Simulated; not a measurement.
**Geometry relaxation of Al16P16F (charge −1) (part 3 of 3)**

Continued. System: Al16P16F (defect cell, 33 atoms in the cell, total charge −1). Method: DFT PBEsol, scalar-relativistic, plane waves, PAW, no spin polarisation; cutoff 420 eV, 2×2×2 k-mesh, Gaussian smearing of 0.02 eV. The structure derives from a Materials Project entry. It belongs to a series of runs on one base structure; here: F interstitial, charge -1, atoms relaxed.

## Trajectory as extended XYZ, continued
```
33
Lattice="5.4711 -5.4711 -5.4711 -5.4711 -5.4711 5.4711 -5.4711 5.4711 -5.4711" Properties=species:S:1:pos:R:3:forces:R:3 step=2 energy=-21046.22009
Al   -2.7192    0.0112   -2.7233    0.0113  -0.0269   0.0037
Al   -2.7195   -2.7233    0.0086    0.0089   0.0020  -0.0268
Al   -2.7230   -5.4815    2.7179    0.0140  -0.0091   0.0210
Al   -5.4894    2.7090   -2.7154   -0.0290   0.0342   0.0329
Al   -2.7230    2.7204   -5.4818    0.0110   0.0211  -0.0070
Al   -5.4403   -0.0092   -0.0095   -0.0180  -0.0277  -0.0286
Al   -5.4886   -2.7160    2.7070   -0.0290   0.0338   0.0324
Al    2.7363   -5.4886   -2.7202    0.0360  -0.0108   0.0077
Al   -5.4117   -5.4258   -5.4268    0.3479   0.3249   0.3229
Al   -2.8002   -2.8088   -5.4027   -0.3678  -0.3995   0.3848
Al   -2.7960   -5.4059   -2.8059   -0.3593   0.3781  -0.3922
Al    0.0371   -2.7226   -2.7228   -0.0226   0.0380   0.0371
Al    2.7370   -2.7209   -5.4879    0.0341   0.0054  -0.0085
Al   -0.0158   -5.4550   -0.0200   -0.0144  -0.0342  -0.0219
Al   -5.4253   -2.7719   -2.7731    0.3123  -0.2990  -0.3008
Al   -0.0164   -0.0204   -5.4570   -0.0151  -0.0217  -0.0359
P    -4.0908    1.3680   -1.3667   -0.0076  -0.0099  -0.0032
P     1.3809   -6.8380   -4.1046   -0.0099  -0.0012  -0.0096
P    -4.1140   -4.0990   -6.9329    0.0452  -0.0233  -0.0299
P    -1.4109   -1.4202   -6.7912    0.1615   0.1631  -0.1620
P    -4.1139   -6.9298   -4.0979    0.0441  -0.0378  -0.0268
P    -1.2617   -4.0997   -4.0985    0.0276  -0.0196  -0.0240
P    -1.4077   -6.7934   -1.4182    0.1570  -0.1584   0.1601
P     1.3800   -4.1093   -1.3673   -0.0052   0.0151  -0.0124
P    -6.8924   -4.1029   -4.1018   -0.1568  -0.0020  -0.0049
P    -4.1114   -1.2882   -4.1024    0.0277   0.0811  -0.0019
P    -4.1112   -4.1035   -1.2919    0.0268   0.0017   0.0927
P    -1.3249   -1.3376   -1.3386   -0.1541  -0.1425  -0.1415
P     1.3795   -1.3674   -4.1107   -0.0029  -0.0098   0.0154
P    -6.8408    1.3658   -4.1079    0.0199  -0.0008   0.0039
P    -6.8064   -1.3914   -1.3926   -0.1515   0.1395   0.1412
P    -1.3696    1.3641   -4.1074    0.0205   0.0058   0.0017
F    -4.0443   -4.1141   -4.1207    0.0367  -0.0096  -0.0193
33
Lattice="5.4711 -5.4711 -5.4711 -5.4711 -5.4711 5.4711 -5.4711 5.4711 -5.4711" Properties=species:S:1:pos:R:3:forces:R:3 step=3 energy=-21046.29931
Al   -2.7077    0.0167   -2.7179    0.0491  -0.0242   0.0460
Al   -2.7083   -2.7175    0.0155    0.0477   0.0450  -0.0247
Al   -2.7106   -5.4900    2.7126    0.0530  -0.0515   0.0259
Al   -5.4929    2.7165   -2.7089   -0.0541   0.0231   0.0580
Al   -2.7113    2.7138   -5.4902    0.0515   0.0264  -0.0502
Al   -5.4397   -0.0224   -0.0234   -0.0249  -0.0637  -0.0640
Al   -5.4921   -2.7088    2.7151   -0.0552   0.0596   0.0225
Al    2.7283   -5.4994   -2.7114    0.0277  -0.0429   0.0416
Al   -5.3784   -5.3860   -5.3872    0.0554   0.0490   0.0493
Al   -2.8361   -2.8474   -5.3628   -0.0626  -0.0702   0.0641
Al   -2.8324   -5.3654   -2.8446   -0.0610   0.0621  -0.0681
Al    0.0297   -2.7125   -2.7134   -0.0215   0.0658   0.0653
Al    2.7281   -2.7119   -5.4989    0.0276   0.0415  -0.0426
Al   -0.0200   -5.4551   -0.0300   -0.0483  -0.0244  -0.0538
Al   -5.3898   -2.8114   -2.8124    0.0401  -0.0405  -0.0401
Al   -0.0208   -0.0300   -5.4564   -0.0474  -0.0526  -0.0250
P    -4.0940    1.3663   -1.3710    0.0013   0.0137   0.0027
P     1.3770   -6.8412   -4.1060    0.0039   0.0011   0.0145
P    -4.1055   -4.1051   -6.9500    0.0020   0.0127   0.1169
P    -1.4229   -1.4300   -6.7796    0.0922   0.0937  -0.0944
P    -4.1054   -6.9476   -4.1046    0.0009   0.1175   0.0118
P    -1.2404   -4.1042   -4.1037   -0.1420   0.0063   0.0043
P    -1.4211   -6.7810   -1.4285    0.0933  -0.0943   0.0926
P     1.3771   -4.1050   -1.3706   -0.0045  -0.0165   0.0103
P    -6.9310   -4.1025   -4.1021    0.1327  -0.0060  -0.0060
P    -4.1071   -1.2640   -4.1013    0.0131  -0.1221  -0.0128
P    -4.1069   -4.1018   -1.2660    0.0120  -0.0119  -0.1247
P    -1.3167   -1.3216   -1.3220   -0.0778  -0.0915  -0.0927
P     1.3772   -1.3696   -4.1061   -0.0071   0.0082  -0.0157
P    -6.8308    1.3661   -4.1061   -0.0143   0.0041  -0.0031
P    -6.7952   -1.4092   -1.4094   -0.0712   0.0862   0.0839
P    -1.3597    1.3662   -4.1060   -0.0148  -0.0065   0.0023
F    -4.0585   -4.1109   -4.1171    0.0038   0.0026   0.0056
33
Lattice="5.4711 -5.4711 -5.4711 -5.4711 -5.4711 5.4711 -5.4711 5.4711 -5.4711" Properties=species:S:1:pos:R:3:forces:R:3 step=4 energy=-21046.30846
Al   -2.7073    0.0048   -2.7145    0.0043  -0.0024  -0.0085
Al   -2.7071   -2.7139    0.0047    0.0041  -0.0083  -0.0024
Al   -2.7149   -5.4879    2.7131   -0.0384   0.0430  -0.0319
Al   -5.5058    2.7060   -2.6972    0.0245   0.0176  -0.0244
Al   -2.7146    2.7133   -5.4886   -0.0394  -0.0321   0.0433
Al   -5.4434   -0.0180   -0.0183    0.0301   0.0387   0.0379
Al   -5.5058   -2.6968    2.7054    0.0236  -0.0230   0.0196
Al    2.7370   -5.4961   -2.7137    0.0005  -0.0052  -0.0039
Al   -5.3471   -5.3727   -5.3730   -0.0217   0.0104   0.0099
Al   -2.8380   -2.8641   -5.3633   -0.0128   0.0219   0.0107
Al   -2.8384   -5.3625   -2.8649   -0.0116   0.0100   0.0223
Al    0.0368   -2.6987   -2.6991   -0.0219  -0.0183  -0.0187
Al    2.7365   -2.7130   -5.4968    0.0023  -0.0034  -0.0060
Al   -0.0208   -5.4678   -0.0279    0.0095  -0.0020  -0.0001
Al   -5.4172   -2.7842   -2.7846   -0.0016   0.0025   0.0019
Al   -0.0207   -0.0274   -5.4684    0.0097   0.0008  -0.0002
P    -4.0900    1.3634   -1.3675   -0.0177  -0.0083  -0.0052
P     1.3812   -6.8379   -4.1080   -0.0170  -0.0065  -0.0090
P    -4.1131   -4.0917   -6.9587    0.0282  -0.0303  -0.0109
P    -1.4176   -1.4215   -6.7872   -0.0248  -0.0191   0.0253
P    -4.1130   -6.9586   -4.0924    0.0273  -0.0091  -0.0293
P    -1.2397   -4.0915   -4.0921    0.0114  -0.0301  -0.0300
P    -1.4178   -6.7866   -1.4222   -0.0254   0.0261  -0.0199
P     1.3772   -4.1129   -1.3672    0.0116   0.0182  -0.0056
P    -6.9108   -4.0973   -4.0982    0.0160   0.0020   0.0042
P    -4.1072   -1.2881   -4.0980   -0.0049  -0.0137   0.0029
P    -4.1071   -4.0972   -1.2883   -0.0060   0.0018  -0.0156
P    -1.3148   -1.3198   -1.3202    0.0194   0.0259   0.0257
P     1.3771   -1.3666   -4.1132    0.0108  -0.0067   0.0176
P    -6.8351    1.3628   -4.1125    0.0011  -0.0091   0.0187
P    -6.8173   -1.3857   -1.3863    0.0047  -0.0058  -0.0058
P    -1.3640    1.3588   -4.1087    0.0012   0.0187  -0.0105
F    -4.0351   -4.1565   -4.1568    0.0030  -0.0043  -0.0022
33
Lattice="5.4711 -5.4711 -5.4711 -5.4711 -5.4711 5.4711 -5.4711 5.4711 -5.4711" Properties=species:S:1:pos:R:3:forces:R:3 step=5 energy=-21046.31067
Al   -2.7040    0.0022   -2.7165    0.0012  -0.0004   0.0010
Al   -2.7039   -2.7160    0.0019    0.0011   0.0008  -0.0006
Al   -2.7197   -5.4829    2.7050    0.0055  -0.0055   0.0016
Al   -5.5034    2.7099   -2.6997   -0.0028   0.0014   0.0022
Al   -2.7196    2.7053   -5.4834    0.0055   0.0017  -0.0054
Al   -5.4356   -0.0134   -0.0138   -0.0013  -0.0050  -0.0050
Al   -5.5035   -2.6992    2.7097   -0.0029   0.0021   0.0012
Al    2.7390   -5.5000   -2.7151    0.0006  -0.0007   0.0005
Al   -5.3441   -5.3664   -5.3668    0.0054  -0.0037  -0.0037
Al   -2.8426   -2.8660   -5.3589    0.0044  -0.0045  -0.0050
Al   -2.8435   -5.3578   -2.8673    0.0045  -0.0051  -0.0044
Al    0.0318   -2.7002   -2.7006   -0.0013   0.0020   0.0021
Al    2.7390   -2.7144   -5.5007    0.0005   0.0004  -0.0006
Al   -0.0182   -5.4699   -0.0306   -0.0013  -0.0001  -0.0010
Al   -5.4329   -2.7693   -2.7697   -0.0036   0.0033   0.0034
Al   -0.0180   -0.0300   -5.4701   -0.0012  -0.0010  -0.0003
P    -4.0889    1.3626   -1.3717    0.0012   0.0013  -0.0016
P     1.3822   -6.8424   -4.1089    0.0009  -0.0016   0.0012
P    -4.1106   -4.0942   -6.9599   -0.0073   0.0076  -0.0048
P    -1.4210   -1.4259   -6.7829    0.0003   0.0016   0.0006
P    -4.1106   -6.9599   -4.0948   -0.0071  -0.0055   0.0074
P    -1.2388   -4.0940   -4.0947    0.0030   0.0076   0.0075
P    -1.4214   -6.7820   -1.4268    0.0003   0.0007   0.0016
P     1.3781   -4.1137   -1.3713   -0.0017  -0.0005  -0.0019
P    -6.9078   -4.0933   -4.0940    0.0026   0.0001  -0.0002
P    -4.1113   -1.2923   -4.0938    0.0002  -0.0046   0.0000
P    -4.1113   -4.0932   -1.2926    0.0004   0.0001  -0.0038
P    -1.3099   -1.3147   -1.3152   -0.0018   0.0002   0.0002
P     1.3781   -1.3709   -4.1140   -0.0014  -0.0018  -0.0006
P    -6.8314    1.3621   -4.1136    0.0014   0.0016  -0.0011
P    -6.8270   -1.3764   -1.3769   -0.0028   0.0031   0.0031
P    -1.3603    1.3580   -4.1094    0.0015  -0.0008   0.0018
F    -4.0268   -4.1677   -4.1672   -0.0040   0.0054   0.0045
```

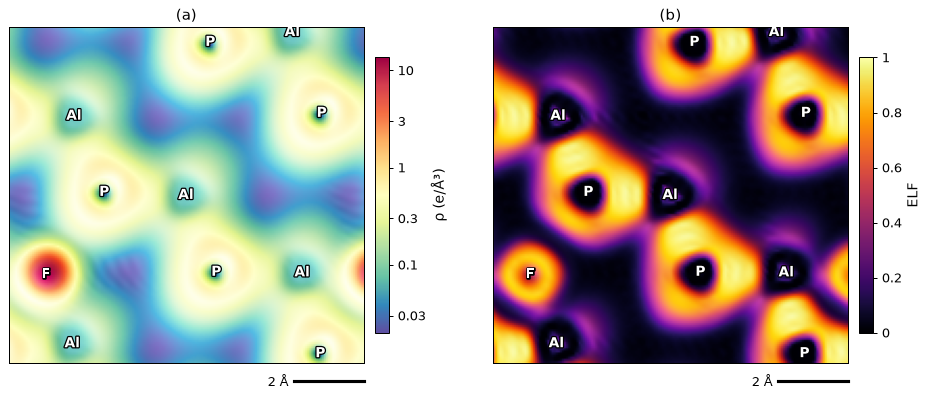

(a) valence electron density; (b) ELF on the (100) plane of the calculation cell. Al–F (2.12 Å): ρ at the midpoint is about 0.3 e/Å³; the ELF is about 0.40 at the midpoint. Away from the nuclei the density in this plane falls to 0.02 e/Å³ at its lowest. The fields are those of the smooth PAW valence density.

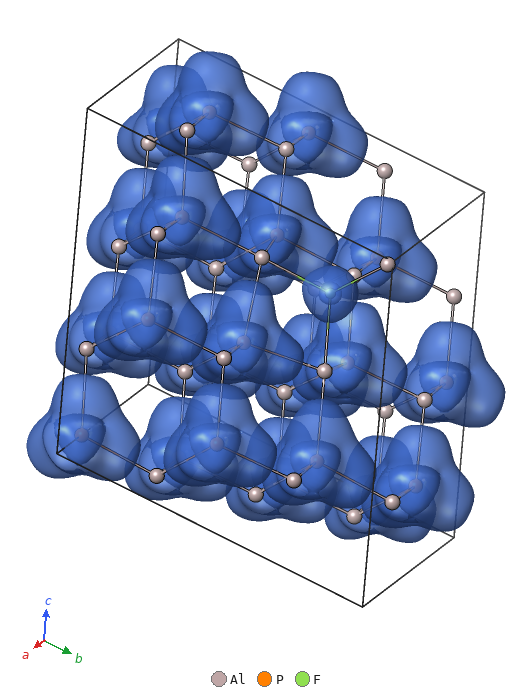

Isosurface of the electron localisation function at 0.7 (blue), seen slightly off an axis. Core shells and regions of very low density are left out. Sticks mark near contacts. The outline is the calculation cell. Profiles from the grid: Al–F (2.12 Å): the ELF is about 0.40 at the midpoint.

## Summary

- outcome: converged
- electrons treated: 136
- free energy: −21046.3107 eV
- Fermi energy: 5.869 eV
- gap on the k-point mesh: 2.23 eV
- final volume: 655.07 Å³
- largest force (length of the vector) at the end: 0.012 eV/Å
- hardware: 4 threads of AMD EPYC (Zen 5), 16 GiB of memory available, shared host
- wall time: 19 s (CPU time 71 s)
- peak memory: 1.6 GiB
